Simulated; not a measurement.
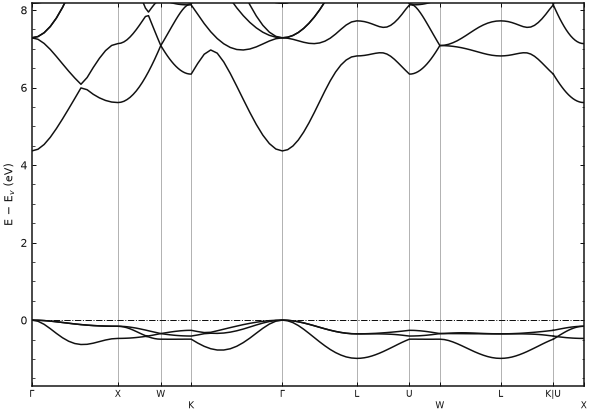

Band structure. Energies are counted from the top of the valence band.

> Which of these calculations gave it?
A. rocksalt RbBr, space group Fm-3m (No. 225), 2 atoms in the primitive cell (cubic a = 6.854 Å); PBE
B. BaO$_{2}$, space group I4/mmm, 3 atoms in the primitive cell (a = 3.802 Å, c = 6.779 Å (tetragonal axes)); LDA+SOC
C. fluorite-type IrSn$_{2}$, space group Fm-3m, 3 atoms in the primitive cell (cubic a = 6.338 Å); PBE
D. Hf$_{2}$S, space group P6_3/mmc, 6 atoms in the cell (a = 3.374 Å, c = 11.717 Å (hexagonal axes)); PBEsol+U

A. The bands leave a gap. The gap along this path is 4.37 eV and direct: both edges lie at Γ. Three bands meet at the valence-band top at Γ: it is triply degenerate (spin aside). The top valence band spans 0.4 eV and the lowest conduction band 2.7 eV. A face-centred cubic lattice: the path Γ–X–W–K–Γ–L–U–W–L–K|U–X runs through the special points of its Brillouin zone.

PBE, built-in PAW, no spin polarisation, no spin-orbit coupling, 7×7×7 k mesh, 420 eV cutoff.

Spin-orbit coupling is left out, which matters for Br. LDA, GGA and most meta-GGA functionals understate gaps.

Timing: 4 timed runs behind this (inputs of 2 to 6 atoms) needed 5.6 to 24 s of wall time each, on 1 to 2 threads of Arm Neoverse V2 or Intel Xeon at 2.3 GHz. Launch command of the longest: `dft run input.yaml --threads 2 --pin off --max-ram 5632MiB --backend cpu --events-out ev --progress --plain --runs-dir out`. The hosts were shared with other jobs. The program was a development build.
